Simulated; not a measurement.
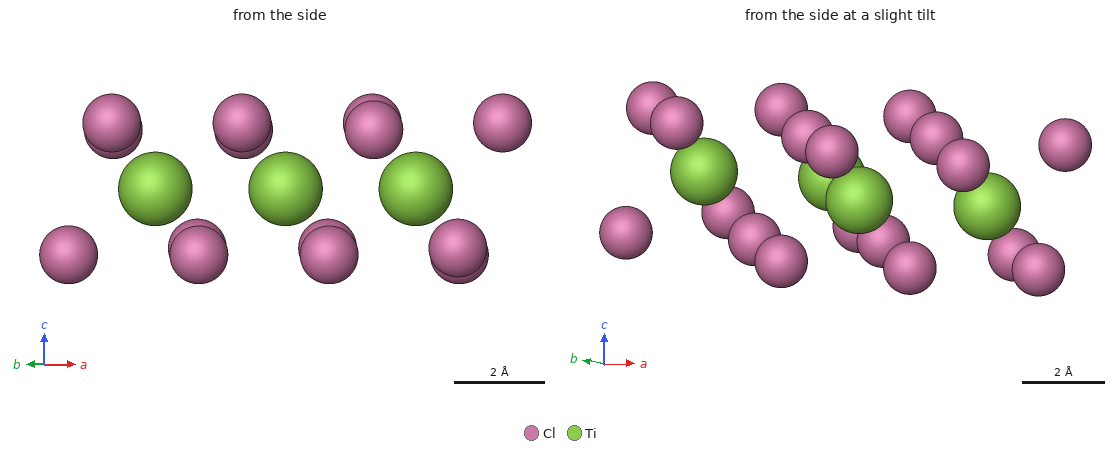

A spheres-only picture of a periodic sheet, seen from the side and from the side at a slight tilt. The surface normal points up in side views; the vacuum is left out. 1×2 cells are drawn in the plane, with atoms at the edges repeated.

The cell holds 2 Ti, 6 Cl.

With which atoms do the two faces end?

The top face ends in Cl, the bottom face in Cl. The two faces are alike.

What is the slab's thickness, atom centre to atom centre?

About 2.9 Å from the lowest to the highest atom.

How are the atomic planes stacked?

Three planes: Cl / Ti / Cl.

Starting structure: a structure listed in the Materials Project, from which, or from its relaxed cell, a slab was cut. The cell was then strained or its atoms displaced on purpose. The atoms were relaxed in a fixed cell with the program, DFT PBE+D3(BJ), scalar-relativistic, plane waves, PAW.

Run time: the PBE+D3(BJ) relaxation behind this (8 atoms in its input) took 4 min (wall time) on 4 threads of AMD EPYC 7R43 (Zen 3), with a peak memory of 2.8 GiB. The host was shared, and the program was a development build.
